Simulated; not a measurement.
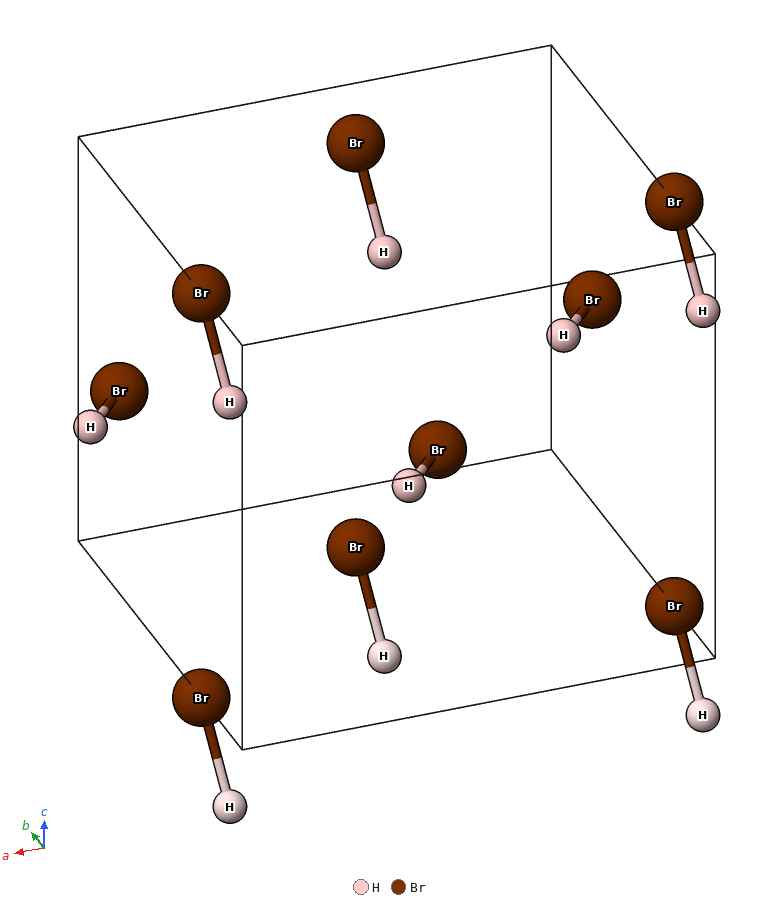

This ball-and-stick model is shown from a general direction. The edges of the conventional unit cell are marked. Atoms of adjacent cells appear where they bond to atoms in the box, in fainter colours.

HBr, space group Cmc2_1 (No. 36), a = 6.11 Å, b = 5.43 Å, c = 5.60 Å, α = 90.00°, β = 90.00°, γ = 90.00°.

Computational set-up: unnamed code, DFT, PAW plane waves, PBE, plane-wave cutoff 420 eV, k-points about 0.26 Å⁻¹ apart, Fermi-Dirac smearing of 0.1 eV, no spin polarisation.

**Classify it as metallic or gapped, with the value.**

An insulator at this level, with a gap of 4.78 eV on the k-mesh (the true edges may lie between mesh points, so the gap can be somewhat smaller).

**Which way would the volume go on relaxing?**

The computed pressure is 3.7 GPa (compressed: it would expand). The stress isn't hydrostatic: its largest component is 5.1 GPa in size.

The structure is a structure as deposited in the Crystallography Open Database, scaled to 99.5 % of the listed volume; no relaxation was done. A calculation with the program used it as input.

At this level of theory the cell isn't at rest (force components up to 1.3 eV/Å), so its distances can differ from those at equilibrium, the more so the softer the solid.

The run behind this (4 atoms in its input, 3 SCF iterations) needed 56 s (wall time) on one thread (processor not recorded). The program was a development build.
